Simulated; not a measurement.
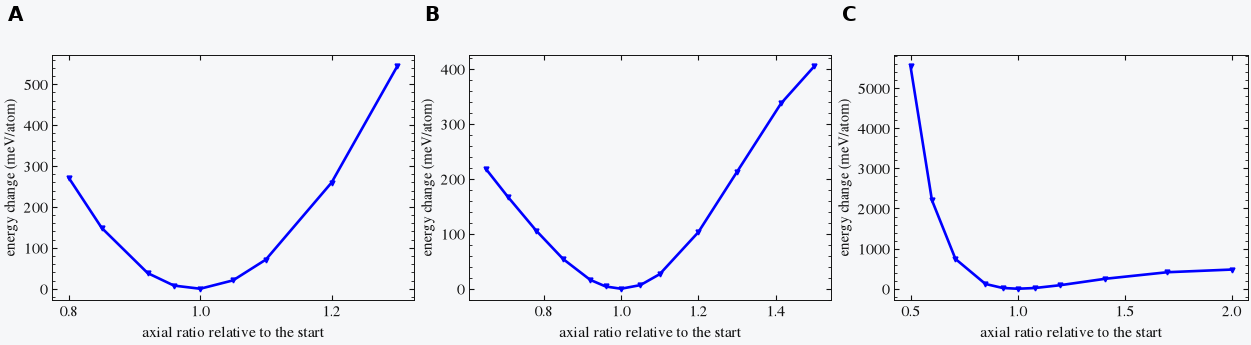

Each panel shows the energy change against relative axial ratio for one of these solids: Al, Im-3m (No. 229), 16.1 Å³/atom, path trigonal; GaSb, F-43m (No. 216), 28.6 Å³/atom, path tetragonal; Rh, P6_3/mmc (No. 194), 14.3 Å³/atom, path axial.

Calculation: deformation of a crystal at fixed volume, lengths along the axis scaled against those across it, fractional coordinates fixed, by plane-wave density functional theory with PAW datasets, free energies less that of the undisturbed cell, pressure positive in compression; scalar-relativistic. Level: PBEsol, no spin polarisation.

**Match the panels to the solids.**

A is Rh (energy change from 0 meV/atom to 544 meV/atom); B is GaSb (energy change from 0 meV/atom to 405 meV/atom); C is Al (energy change from 0 meV/atom to 5541 meV/atom).

For Al, limits of the calculation: reference crystal is not relaxed.

For GaSb, limits of the calculation: reference crystal is not relaxed.

For Rh, limits of the calculation: reference crystal is not relaxed; the atomic fractions, and in a volume scan the shape, are frozen while scaling, which makes layered, chain and framework solids too stiff.

Run times: 33 of the runs behind this (PBEsol single point) needed 2.9 to 45 s of wall time each (median 11 s), on one thread of Intel Xeon at 2.7 GHz. Launch command: `dft run input.yaml --threads 1 --pin off --max-ram 2560MiB --backend cpu --events-out ev --progress --plain --runs-dir out`. The hosts were shared, so the times are rough. The program was a development build.
